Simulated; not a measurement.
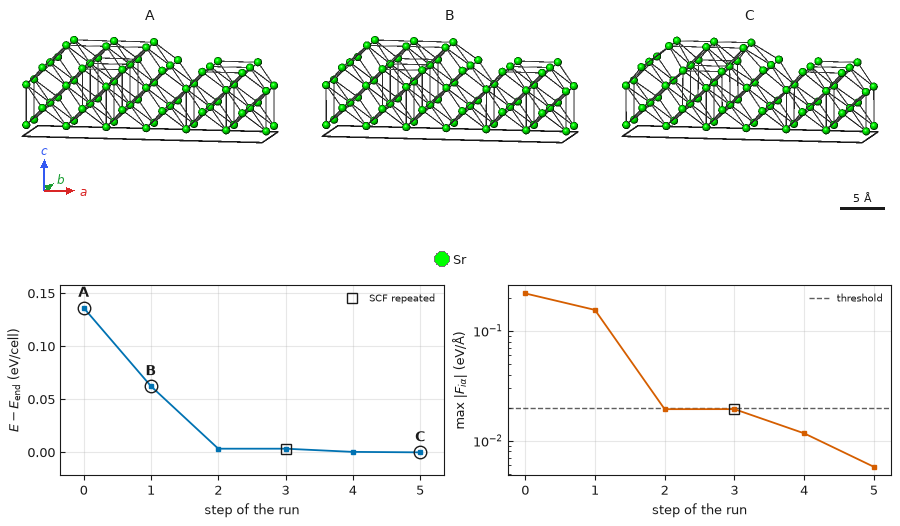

Frames of a constrained relaxation of a slab of composition Sr (cut from the Im-3m phase), marked on the history of the run. The picture is a ball-and-stick view of the 1 × 2 repeat of the cell, outlined in the plane, without the vacuum (origin shifted), seen slightly off an axis.

Case: stripe of 3 of 6 rows, two steps. 12 atoms are held fixed.

All numbers below come from DFT PBEsol, scalar-relativistic, plane waves, PAW. (plane-wave cutoff 420 eV; k-point mesh 2 × 8 × 1; occupations gaussian; smearing width 0.1 eV; no spin polarisation; dipole correction; atoms relaxed in a fixed cell; force threshold 0.02 eV/Å; at most 45 steps)

What happens along the run?

After 4 accepted moves (5 points after the start) the energy has fallen by 0.136 eV per cell of the calculation. The largest force component left free by the constraints goes from 0.22 to 0.0058 eV/Å. 1 step only repeated the SCF at the same geometry. The largest moves, 0.33 Å, are those of Sr atoms. The cell doesn't change. Near-neighbour distances that change, for instance: Sr–Sr 4.674 → 4.352 Å, Sr–Sr 4.674 → 4.452 Å, Sr–Sr 4.048 → 4.239 Å, Sr–Sr 4.674 → 4.535 Å. Among the angles between lasting bonds that change: Sr–Sr–Sr 180.0° → 172.0°, Sr–Sr–Sr 109.5° → 103.8°, Sr–Sr–Sr 125.3° → 130.8°. Cost: 18 min on 4 threads of Arm Neoverse V1 (shared host), peak memory 8.1 GiB. From step 0 to 1: Sr atoms move most (0.09 Å), energy −73.9 meV per cell of the calculation. From step 1 to 5: Sr atoms move most (0.25 Å), energy −62.4 meV per cell of the calculation.

```json
{"step": "0", "E − E(0), meV/atom": "0.00", "largest force component, eV/Å": "0.2191", "note": ""}
{"step": "1", "E − E(0), meV/atom": "-2.74", "largest force component, eV/Å": "0.1551", "note": ""}
{"step": "2", "E − E(0), meV/atom": "-4.92", "largest force component, eV/Å": "0.0194", "note": ""}
{"step": "3", "E − E(0), meV/atom": "-4.92", "largest force component, eV/Å": "0.0194", "note": "same geometry, SCF repeated"}
{"step": "4", "E − E(0), meV/atom": "-5.03", "largest force component, eV/Å": "0.0117", "note": ""}
{"step": "5", "E − E(0), meV/atom": "-5.05", "largest force component, eV/Å": "0.0058", "note": ""}
```
